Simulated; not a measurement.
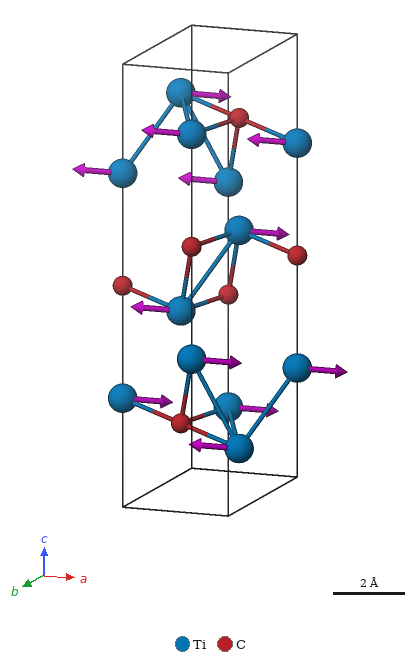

One vibrational mode of solid Ti$_{2}$C at the zone centre. The purple arrows are the displacements of the atoms (eigenvector over the root of the mass), of arbitrary overall length and sign. A ball-and-stick model of the conventional cell (3 times the calculation's cell), seen from a free direction. Lengths and directions refer to the drawn axes.

All numbers below come from DFT LDA, scalar-relativistic, plane waves, PAW. Settings: plane-wave cutoff 420 eV; k-point mesh 18 × 18 × 18; occupations fermi dirac; smearing width 0.15 eV; no spin polarisation.

The frequencies depend somewhat on the k-mesh and the smearing.

What mode is this, and where does it lie in the spectrum?

Answer. This is the E_g mode (doubly degenerate; one member of the set is drawn) at 276 cm⁻¹, the lowest optical level, Raman-active by symmetry. The C atoms stay at rest; atoms of one kind move against one another, with no net shift of their sublattice.
